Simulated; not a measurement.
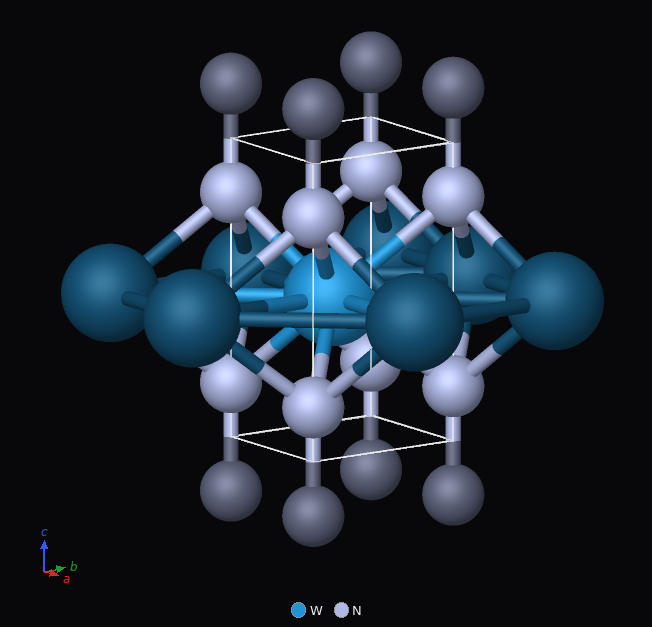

The figure gives a ball-and-stick picture of the atoms, viewed slightly off an axis. The box is the conventional unit cell; atoms on or close to its faces, edges and corners are drawn wherever they repeat. Bonded atoms from the next cells complete the picture, in fainter colours.

WN2, space group P-6m2 (No. 187), a = 2.925 Å, b = 2.925 Å, c = 3.913 Å, α = 90.00°, β = 90.00°, γ = 120.00°. It goes back to a structure listed in the Materials Project. Earlier steps of the study may have refined or changed the cell and positions. The program was used for an electronic-structure calculation on it.

This one geometry was computed with an electronic-structure code (DFT, plane waves, PAW) at four levels of theory: PBE with spin-orbit coupling, r2SCAN, PBE and LDA.

Question: Which level gives the highest pressure at this volume, and what does that say about its equilibrium volume?

Answer: Highest: PBE with spin-orbit coupling (-0.2 GPa) and PBE (0.0 GPa), which points to the largest equilibrium volume. Lowest, with the smallest volume: LDA (-16.0 GPa). Levels within 0.5 GPa of each other can't be told apart.

Question: How does the band gap change with the level of theory?

Answer: PBE with spin-orbit coupling: a gap of 0.82 eV, indirect; PBE: a gap of 1.08 eV, indirect; LDA: a gap of 1.12 eV, indirect; r2SCAN: a gap of 1.20 eV, indirect.

Question: Collect the results in a table.

Answer:
| level | cutoff (eV) | k-mesh of the run's cell | gap (eV) | pressure (GPa) |
| --- | --- | --- | --- | --- |
| PBE with spin-orbit coupling | 420 | 12×12×8 | 0.82 | -0.2 |
| r2SCAN | 500 | 12×12×8 | 1.20 | -5.9 |
| PBE | 420 | 12×12×8 | 1.08 | 0.0 |
| LDA | 420 | 12×12×8 | 1.12 | -16.0 |

Gaps are taken on the k-mesh or band path of each run.

Wall times with 3 atoms in the input: PBE single point with spin-orbit coupling, 45 s; LDA single point, 84 s; PBE single point, 86 s; r2SCAN single point, 1.9 min. They ran on one thread of Intel Xeon at 2.5 GHz (Skylake/Cascade Lake). Launch command: `dft run input.yaml --threads 1 --pin off --max-ram 2560MiB --backend cpu --events-out ev --progress --plain --runs-dir out`. The times give a sense of scale, and aren't a controlled comparison. The hosts were shared, and the program was a development build.
